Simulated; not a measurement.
**BN: density, localisation and related maps**

Input file:

```
crystal:
  lattice:
    - [2.5121383689, 0.0, 0.0]
    - [-1.2560691844, 2.1755756453, 0.0]
    - [0.0, 0.0, 8.3612643056]
  atoms:
    - { symbol: B, position: [0.0, 0.0, 0.0] }
    - { symbol: B, position: [0.3333333333, 0.6666666667, 0.5] }
    - { symbol: "N", position: [0.3333333333, 0.6666666667, 0.0] }
    - { symbol: "N", position: [0.6666666667, 0.3333333333, 0.5] }
basis:
  ecutwfc: 420
kpoints:
  mp_grid: { grid: [12, 12, 4] }
hamiltonian:
  xc: pbe
scf:
  occupations: { method: gaussian, width: 0.02 }
output:
  forces: true
  stress: true
  eigenvalues: true
  write_density: true
  write_potential: true
  elf: true
  volumetric_format: npy
relax:
  adjacent_minimum: "off"
  f_tol: 0.005
  max_steps: 80
  cell: { stress_tol: 0.05 }
```

Launched as:

```sh
dft run input.yaml --threads 4 --pin off --max-ram 8192MiB --backend cpu --events-out ev --progress --plain --runs-dir out
```

Below, planes, directions and counts refer to the conventional cell (a = 2.51 Å, b = 2.51 Å, c = 8.36 Å, α = 90.00°, β = 90.00°, γ = 120.00°).

The fields are those of the relaxed geometry.

Space group P-6m2; a cell that goes back to a database of computed crystals (as listed there, or changed since), not necessarily the ambient phase.

All numbers below come from an electronic-structure code, DFT PBE, scalar-relativistic, plane waves, PAW.

Core electrons are frozen (PAW), and the valence fields are smoothed inside the atomic spheres.

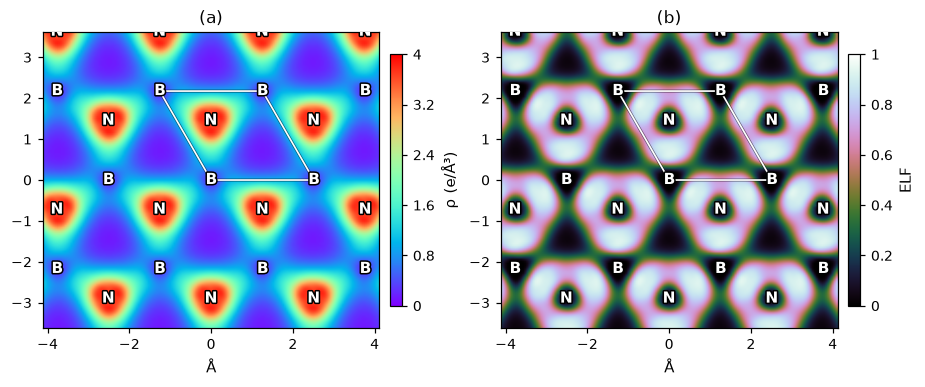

Figure 1. (a) valence electron density; (b) electron localisation function on the (001) plane of the conventional cell.

**Interpret the plot.**

- The section cuts through B and N sites.
- B–N (1.45 Å): ρ at the midpoint is about 1.8 e/Å³; the ELF peaks at about 0.95 between the atoms (a shared but strongly polarised pair).
- Between the atoms the lowest density in this plane is 0.14 e/Å³.

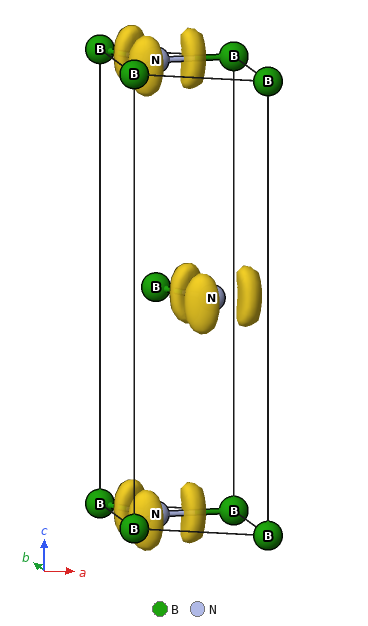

Figure 2. Isosurface of the electron localisation function at 0.85 (yellow), seen slightly off an axis. Core shells and regions of very low density are left out. Sticks mark near contacts.

**Identify the bonds, lone pairs and shells in this picture.**

At this value the surface marks out six regions between bonded B–N atoms (shared pairs), counted in one cell of 4 atoms. Regions shared between cells count once.

**Does the calculation give a band gap?**

It is gapped, with a Kohn–Sham gap of 4.4 eV at the computed k-points, an upper bound to the gap of this method.
